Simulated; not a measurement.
Take the following structure.

```
CELL_PARAMETERS angstrom
4.53255 0.00000 0.00000
-2.26628 3.92531 0.00000
0.00000 0.00000 33.30734
ATOMIC_POSITIONS crystal
Cd 0.33333 0.66667 0.04168
Cd 0.00000 0.00000 0.26390
Cd 0.66667 0.33333 0.15279
Te 0.33333 0.66667 0.29168
Te 0.00000 0.00000 0.18057
Te 0.66667 0.33333 0.06946
Cd 0.00000 0.00000 0.37501
Cd 0.66667 0.33333 0.59723
Cd 0.33333 0.66667 0.48612
Te 0.00000 0.00000 0.62501
Te 0.66667 0.33333 0.51390
Te 0.33333 0.66667 0.40279
Cd 0.66667 0.33333 0.70834
Cd 0.33333 0.66667 0.93057
Cd 0.00000 0.00000 0.81946
Te 0.66667 0.33333 0.95834
Te 0.33333 0.66667 0.84723
Te 0.00000 0.00000 0.73612
```

**What crystal do these data define?**

It has the composition CdTe. It is rhombohedral (trigonal R), space group R3m (No. 160). Atoms per cell: 18 (9 Cd, 9 Te). Cd takes three kinds of site: 3a with three Te in a trigonal pyramidal arrangement at 2.78 Å; 3a with four Te in a tetrahedral arrangement at 2.78 Å; 3a with four Te in a tetrahedral arrangement at 2.78 Å. Te takes three kinds of site: 3a with three Cd in a trigonal pyramidal arrangement at 2.78 Å; 3a with four Cd in a tetrahedral arrangement at 2.78 Å; 3a with four Cd in a tetrahedral arrangement at 2.78 Å. The contacts within bonding distance build CdTe layers parallel to (001).

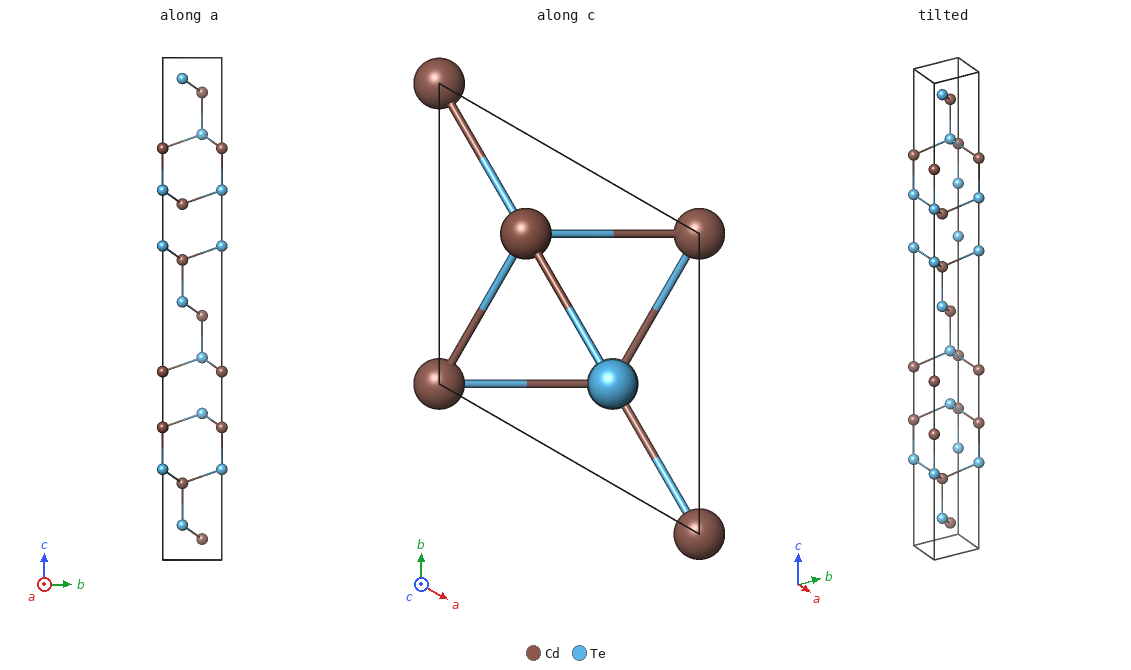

Drawn in the ball-and-stick manner and seen along the a axis, along the c axis and slightly off an axis. The frame is the conventional unit cell; atoms at its boundary are shown with their periodic copies. Colours: cadmium brown, tellurium blue.

The structure was taken from a structure as deposited in the Crystallography Open Database. The cell was then strained or its atoms displaced on purpose. The program was used for an electronic-structure calculation on it.

Timing: the PBE single point behind this (6 atoms in its input) needed 21 s of wall time on 2 threads of Arm Neoverse V2, with a peak memory of 0.69 GiB. Launch command: `dft run input.yaml --threads 2 --pin off --max-ram 5120MiB --backend cpu --events-out ev --progress --plain --runs-dir out`. The host was shared, so the time is rough. The program was a development build.
